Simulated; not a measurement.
```yaml
crystal:
  lattice:
    - [5.61691, 0.00000, 0.00000]
    - [0.00000, 5.61691, 0.00000]
    - [0.00000, 0.00000, 5.61691]
  atoms:
    - { symbol: Se, position: [0.50000, 0.00000, 0.00000] }
    - { symbol: Se, position: [0.00000, 0.50000, 0.00000] }
    - { symbol: Se, position: [0.00000, 0.00000, 0.50000] }
    - { symbol: Se, position: [0.50000, 0.50000, 0.50000] }
    - { symbol: Ge, position: [0.00000, 0.00000, 0.00000] }
    - { symbol: Ge, position: [0.50000, 0.50000, 0.00000] }
    - { symbol: Ge, position: [0.50000, 0.00000, 0.50000] }
    - { symbol: Ge, position: [0.00000, 0.50000, 0.50000] }
```

Space group Fm-3m; a structure from a database of computed crystals, not necessarily the ambient phase.

All numbers below come from Kohn-Sham DFT of a periodic cell, HSE06, built-in PAW.

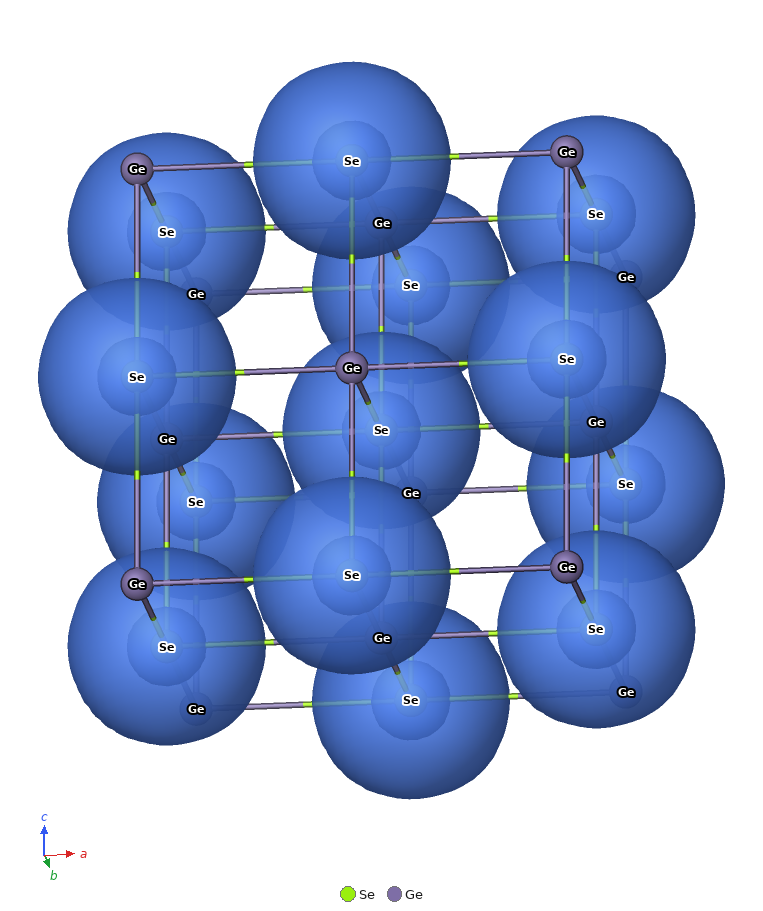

GeSe. Isosurface of the electron localisation function at 0.6 (blue), seen at an oblique angle. Core shells and regions of very low density are left out. Sticks mark near contacts.

In a PAW calculation such maps are meaningful between the atoms, not at the nuclei.

Q: Where are the electrons localised?

A: The surface consists of four regions wrapped around Se (the valence shell of each), counted in one cell of 8 atoms. Regions shared between cells count once. Profiles from the grid: Ge–Se (2.81 Å): the ELF is about 0.50 at the midpoint and 0.40 at its lowest between the atoms.

Time and hardware: the HSE06 single point behind this (2 atoms in its input) took 17 s of wall time on one NVIDIA H100 GPU, with 2 threads of AMD EPYC 7R13 (Zen 3). The host was shared, so the time is rough. The program was a development build.
